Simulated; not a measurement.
System: wurtzite CuCl, space group P6_3mc (No. 186), 4 atoms in the cell; a = 3.910 Å, c = 6.420 Å (hexagonal axes). The screening parameter of a hybrid of HSE form with 25 % short-range exact exchange is varied; a larger ω cuts the exact exchange off at shorter range. Method: built-in PAW, no spin polarisation, no spin-orbit coupling, 4×4×2 k mesh, 420 eV cutoff.

At ω = 0.3 Å⁻¹ the lowest conduction levels at the points plotted lie 2.06 eV (Γ), 3.69 eV (A), 4.87 eV (L) and 4.93 eV (M) above the valence top at Γ.

### How does each level move from ω = 0.1 Å⁻¹ to ω = 0.6 Å⁻¹?

Γ falls by 1.17 eV, A falls by 1.22 eV, L falls by 1.20 eV and M falls by 1.26 eV. The lowest is the one at Γ, over the whole range, so among these points the gap stays direct.

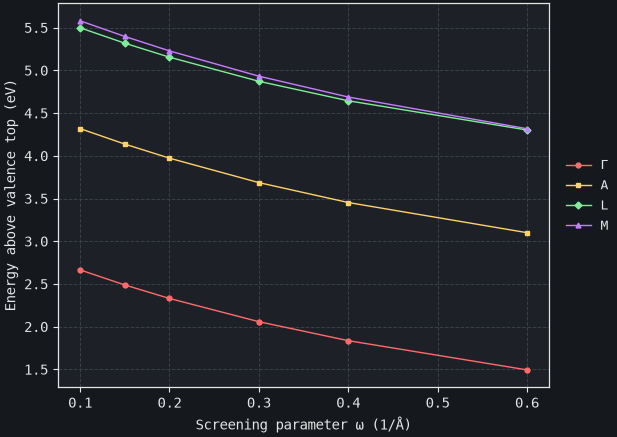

Lowest conduction level at each named k point, counted from the valence-band top at Γ.

| screening | Γ (eV) | A (eV) | L (eV) | M (eV) |
| --- | --- | --- | --- | --- |
| ω = 0.1 Å⁻¹ | 2.66 | 4.32 | 5.50 | 5.58 |
| ω = 0.15 Å⁻¹ | 2.49 | 4.14 | 5.32 | 5.40 |
| ω = 0.2 Å⁻¹ | 2.33 | 3.97 | 5.15 | 5.23 |
| ω = 0.3 Å⁻¹ | 2.06 | 3.69 | 4.87 | 4.93 |
| ω = 0.4 Å⁻¹ | 1.84 | 3.45 | 4.64 | 4.69 |
| ω = 0.6 Å⁻¹ | 1.49 | 3.10 | 4.30 | 4.32 |

The k mesh is coarse, so the values aren't converged, least of all with exact exchange. The PAW data sets were made with another functional. The usual form of CuCl is zincblende.

Timing: 6 timed runs behind this (inputs of 4 atoms) took 9.5 to 16 s of wall time each (median 16 s), on 2 threads of Arm Neoverse V2 or Intel Xeon 6975P-C (Granite Rapids). Launch command: `dft run input.yaml --threads 2 --pin off --max-ram 5632MiB --backend cpu --events-out ev --progress --plain --runs-dir out`. The hosts were shared, so the times are rough. The program was a development build.
